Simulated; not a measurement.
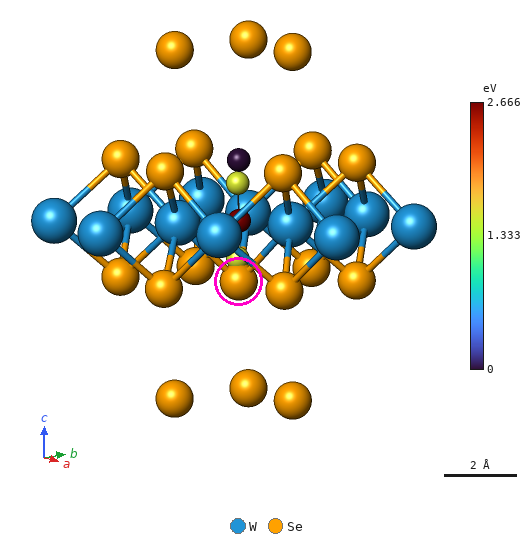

NEB run on a defect cell of composition W$_{8}$Se$_{15}$ with a Se vacancy (23 atoms in the cell). Images are numbered from 0 (start) to 4 (end). The start is drawn whole; smaller spheres mark the moving atoms (Se) in the later images, joined by lines and coloured by the energy of the image relative to the start. Style: ball-and-stick. Shown: the atoms within 5.9 Å of the middle of the path, slightly off an axis. The moving atom is ringed, with any periodic copies. Bonds to atoms that aren't drawn are left out.

Level of theory: DFT, PAW plane waves, PBE. Set-up: plane-wave cutoff 420 eV; k-point mesh 3 × 3 × 1; Gaussian smearing 0.1 eV; 3 movable images; climbing image; force threshold 0.05 eV/Å; iteration limit 40.

> Describe the path and its energy.

It is a vacancy jump: a nearby atom moves into the empty site and leaves its own site empty. A Se atom travels furthest, 3.41 Å from end to end, along +c, on a straight line. At the highest image its nearest neighbour (W) is 2.38 Å away, against 2.52 Å at the start, and the surrounding atoms stand up to 0.56 Å off the mean of their end positions. The two ends have the same energy, and the highest point, image 2, lies 2.67 eV above the start. The band converged in 20 iterations. The largest component of the band force went from 30 to 0.029 eV/Å. The climbing image converged on the top of the path. Its curvatures weren't checked.

Limits of the set-up: the k-point mesh may be coarse for a cell with partly filled bands; the periodic images lie only 6.7 Å apart, so the values are limited by the cell's size.

Cost: 33 min on 4 threads of Arm Neoverse V2 (shared host), peak memory 3.6 GiB.
